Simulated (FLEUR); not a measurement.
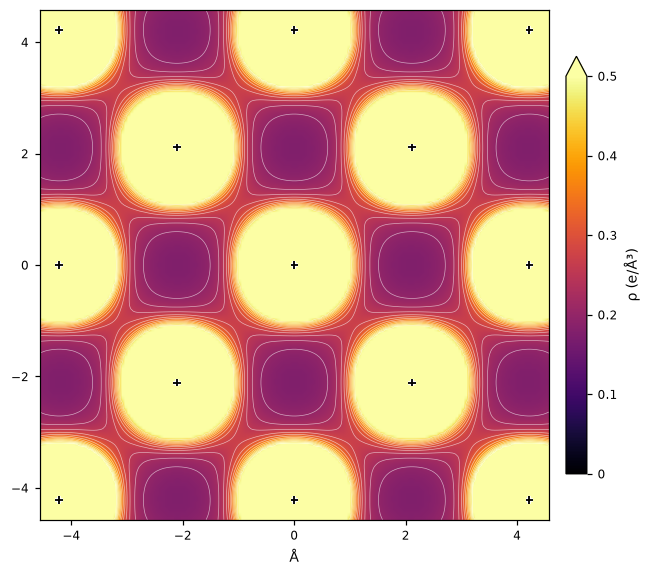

The total electron density on a plane through atoms (crosses mark nuclei in the plane).

All numbers below come from Kohn-Sham DFT of a periodic cell, PBE, all-electron (FLEUR).

Candidates:
A. Ta, a = 4.22 Å, b = 4.22 Å, c = 4.22 Å, α = 90.00°, β = 90.00°, γ = 90.00°. Space group Fm-3m.
B. Co, a = 2.47 Å, b = 2.47 Å, c = 4.02 Å, α = 90.00°, β = 90.00°, γ = 120.00°. Space group P6₃/mmc; a structure from a database of computed crystals, not necessarily the ambient phase; spin-polarised.
C. CuI, a = 4.31 Å, b = 4.31 Å, c = 7.09 Å, α = 90.00°, β = 90.00°, γ = 120.00°. Space group P6₃mc.

> Which system is this?

Candidate A: Ta on the (010) plane of the conventional cell, which holds Ta. Ta–Ta (2.98 Å): ρ at the midpoint is about 0.27 e/Å³.

Timing: 3 timed runs behind this (PBE single point) took 22 s to 6.9 min of wall time each, on one thread of Arm Neoverse V1 or Arm Neoverse V2. Launch command: `inpgen -f crystal.txt -profile fastHighL; fleur_MPI`. The hosts were shared, so the times are rough.
